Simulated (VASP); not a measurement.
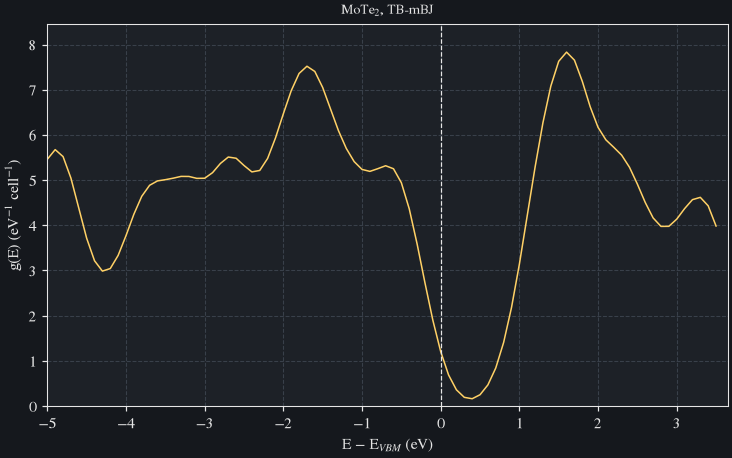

Density of states of MoTe2, space group P6_3/mmc (No. 194), 6 atoms in the cell (a = 3.496 Å, c = 13.695 Å (hexagonal axes)). Method: TB-mBJ, VASP PAW PBE potentials, release 64 (Te, Mo_sv), no spin polarisation, no spin-orbit coupling, 9×9×2 k mesh, 520 eV cutoff (VASP 6.6.1). Energies are counted from the top of the valence band. The DOS curve is built from the levels of the k mesh with Gaussians 0.55 eV wide, which also blur the band edges; ripples of that width can come from the mesh.

There is a gap; over the k points computed it is 0.69 eV (indirect; the smallest direct gap on the k mesh is 1.09 eV). Within the window shown, the tallest peak of the filled states lies 1.7 eV under the valence-band top, at about 7.5 states per eV and cell.

The PAW data sets were made with another functional. Spin-orbit coupling is left out, which matters for Te and Mo. This is a model potential built to give gaps, with no total energy. The cell was derived from a database entry in an earlier step, so it needn't be the measured one.

Run time: the TB-mBJ band structure behind this (6 atoms in its input) needed 4.2 min of wall time on 4 MPI ranks of Intel Xeon 6975P-C (Granite Rapids). Command: `mpirun -np 4 vasp_std > vasp.out`. The host was shared, so the time is rough.
